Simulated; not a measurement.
# Al8N8F (cell with a defect): what the fields show

Input file:

```
crystal:
  lattice:
    - [0.0, 0.0, 5.0180433219]
    - [-3.1302084199, -5.4216800216, 0.0]
    - [6.2604168399, 0.0, 0.0]
  atoms:
    - { symbol: Al, position: [0.4992342259, 0.3333333333, 0.1666666667], spin: 0.1 }
    - { symbol: Al, position: [0.4992342259, 0.3333333333, 0.6666666667] }
    - { symbol: Al, position: [0.4992342259, 0.8333333333, 0.1666666667], spin: 0.1 }
    - { symbol: Al, position: [0.4992342259, 0.8333333333, 0.6666666667], spin: 0.1 }
    - { symbol: Al, position: [0.9992342259, 0.1666666667, 0.8333333333], spin: 0.1 }
    - { symbol: Al, position: [0.9992342259, 0.1666666667, 0.3333333333], spin: 0.1 }
    - { symbol: Al, position: [0.9992342259, 0.6666666667, 0.8333333333], spin: 0.1 }
    - { symbol: Al, position: [0.9992342259, 0.6666666667, 0.3333333333] }
    - { symbol: "N", position: [0.8807657741, 0.3333333333, 0.1666666667] }
    - { symbol: "N", position: [0.8807657741, 0.3333333333, 0.6666666667] }
    - { symbol: "N", position: [0.8807657741, 0.8333333333, 0.1666666667] }
    - { symbol: "N", position: [0.8807657741, 0.8333333333, 0.6666666667] }
    - { symbol: "N", position: [0.3807657741, 0.1666666667, 0.8333333333], spin: 0.1 }
    - { symbol: "N", position: [0.3807657741, 0.1666666667, 0.3333333333], spin: 0.1 }
    - { symbol: "N", position: [0.3807657741, 0.6666666667, 0.8333333333], spin: 0.1 }
    - { symbol: "N", position: [0.3807657741, 0.6666666667, 0.3333333333] }
    - { symbol: F, position: [0.2083333333, 0.0, 0.0], spin: 0.1 }
  host:
    lattice:
      - [3.1302084199, 0.0, 0.0]
      - [-1.56510421, 2.7108400108, 0.0]
      - [0.0, 0.0, 5.0180433219]
    atoms:
      - { symbol: Al, position: [0.6666666667, 0.3333333333, 0.4992342259] }
      - { symbol: Al, position: [0.3333333333, 0.6666666667, 0.9992342259] }
      - { symbol: "N", position: [0.6666666667, 0.3333333333, 0.8807657741] }
      - { symbol: "N", position: [0.3333333333, 0.6666666667, 0.3807657741] }
basis:
  ecutwfc: 420
  xc_grid: 2
kpoints:
  mp_grid: { grid: [4, 4, 4], shift: [0.0, 0.0, 0.0] }
hamiltonian:
  xc: pbe
scf:
  occupations: { method: gaussian, width: 0.01 }
output:
  forces: true
  stress: false
  eigenvalues: true
  populations: true
  charged_corrections:
    defect_position: [0.20833333, 0.0, 0.0]
    epsilon: [[8.2944, 0.0, 0.0], [0.0, 8.2944, 0.0], [0.0, 0.0, 9.8365]]
  write_density: true
  write_potential: true
  elf: true
  volumetric_format: npy
magnetization:
  spin_polarized: true
relax:
  adjacent_minimum: "off"
  f_tol: 0.025
  max_steps: 45
```

Command:

```sh
dft run input.yaml --threads 4 --pin off --max-ram 8192MiB --backend cpu --events-out ev --progress --plain --runs-dir out
```

The fields are those of the relaxed geometry.

The SCF solution may not be the lowest one; the program warned that a starting moment wasn't kept; spin-polarised, but the moments vanished.

Level of theory: DFT PBE, scalar-relativistic, plane waves, PAW.

In a PAW calculation such maps are meaningful between the atoms, not at the nuclei.

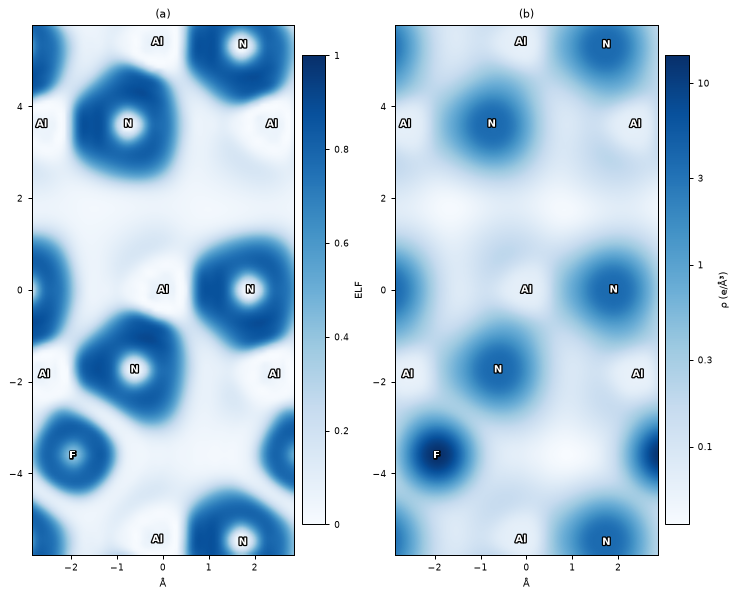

Figure 1. (a) electron localisation function; (b) valence electron density on the (011) plane of the calculation cell.

Question: Read the bonding off the picture.

Answer: Atoms in the plane: Al, N and F. Al–N (1.84 Å): ρ at the midpoint is about 0.73 e/Å³; the ELF peaks at about 0.90 in the valence shell of N, 0.7 Å from its nucleus, and is about 0.85 at the midpoint. Al–F (1.88 Å): ρ is about 0.48 e/Å³ halfway; the ELF peaks at about 0.80 in the valence shell of F, 0.6 Å from its nucleus, and is about 0.60 at the midpoint. Al–N (1.88 Å): ρ is about 0.69 e/Å³ halfway; the ELF peaks at about 0.90 between the atoms. Al–N (1.97 Å): the density is about 0.59 e/Å³ at the midpoint; the ELF peaks at about 0.90 between the atoms. Between the atoms the lowest density in this plane is 0.04 e/Å³. The ELF also peaks beside F, away from the bonds: lone-pair regions.

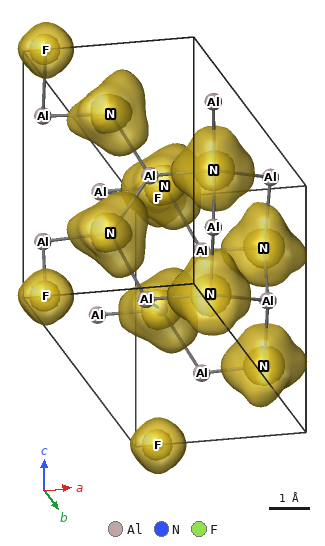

Figure 2. Isosurface of the ELF at 0.75 (yellow), seen at an oblique angle. Only the valence region is drawn (cores and ρ < 0.01 e/Å³ removed). Sticks mark near contacts.

Question: Where are the electrons localised?

Answer: The ELF exceeds this value in eight regions on N in which the atom's valence shell and bonds are merged and one region wrapped around F (its valence shell), counted in one cell of 17 atoms. Regions shared between cells count once.

The PBE relaxation behind this (17 atoms in its input) needed 2.2 min of wall time on 4 threads of Arm Neoverse V2, with a peak memory of 0.86 GiB. The machine was shared, so the time is rough. The program was a development build.
